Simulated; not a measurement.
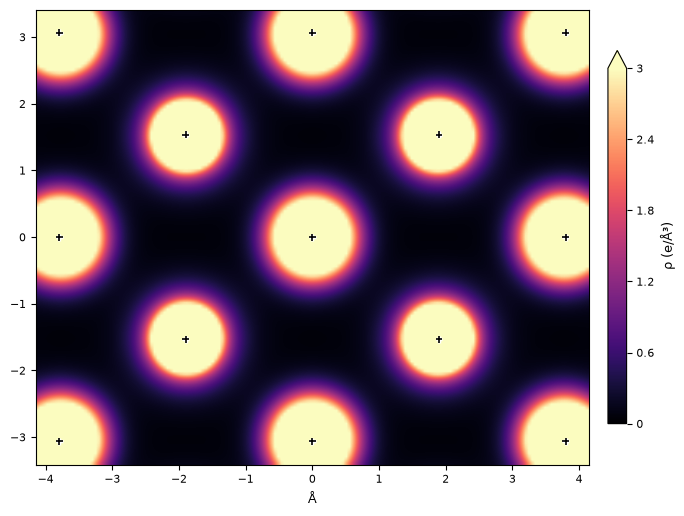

The valence electron density on a plane through atoms (crosses mark nuclei in the plane).

All numbers below come from an electronic-structure code, Kohn-Sham DFT of a periodic cell, LDA, built-in PAW.

Candidates:
A. CaF2, a = 3.80 Å, b = 3.80 Å, c = 3.06 Å, α = 90.00°, β = 90.00°, γ = 90.00°. Space group P4/mmm; a cell that goes back to a database of computed crystals (as listed there, or changed since), not necessarily the ambient phase; computed pressure about −10 GPa in this cell.
B. AgCl, a = 5.43 Å, b = 5.43 Å, c = 5.43 Å, α = 90.00°, β = 90.00°, γ = 90.00°. Space group Fm-3m; computed pressure about −3 GPa in this cell.

**Which candidate gave the map?**

Candidate A: CaF2 on the (100) plane of the conventional cell, which holds Ca and F. Ca–F (2.44 Å): ρ is about 0.19 e/Å³ halfway.

Cost: of two timed runs behind this (LDA single point; inputs of 2 to 3 atoms), the shorter needed 1.3 s of wall time and the longer 1.8 s, on one thread of Intel Xeon at 2.3 GHz. The hosts were shared with other jobs. The program was a development build.
